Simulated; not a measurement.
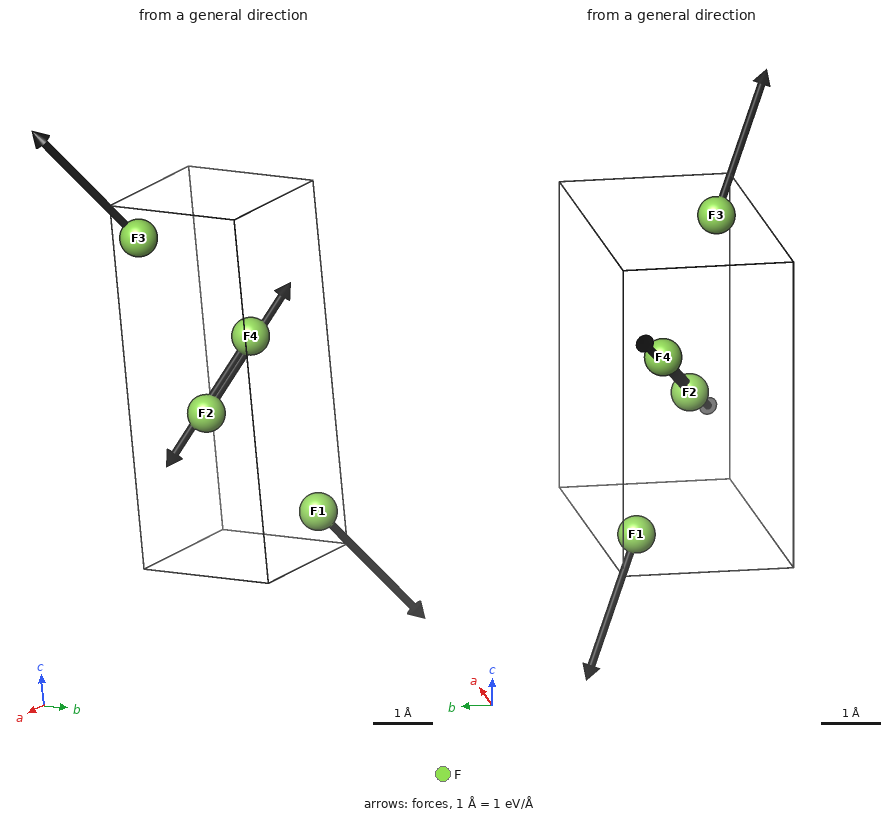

Crystal structure, spheres-only style, seen from two general directions. One simulation cell is framed, with atoms on its boundary repeated. The arrows are the computed forces on the atoms.

System: F. The calculation used DFT PBE, scalar-relativistic, plane waves, PAW, with a 420 eV plane-wave basis, the zone sampled with 10×10×4 points, Gaussian smearing of 0.02 eV, no spin polarisation.

Q: Could this be the end point of a relaxation?

A: No. The atoms still feel forces of up to about 2.4 eV/Å, far above a usual threshold of 0.01 to 0.03 eV/Å.

Q: Which atom carries the strongest force?

A: All F atoms, about 2.4 eV/Å.

It goes back to a measured structure from the Crystallography Open Database, with elements exchanged, so it need not be a known form of the compound. The cell was then strained or its atoms displaced on purpose. A calculation with the program used it as input.

Timing: the PBE single point behind this (4 atoms in its input) took 4.3 s on one thread (processor not recorded). Launch command: `dft run input.yaml --threads 1 --pin off --max-ram 1331MiB --backend cpu --events-out ev --progress --plain --runs-dir out`. The program was a development build.
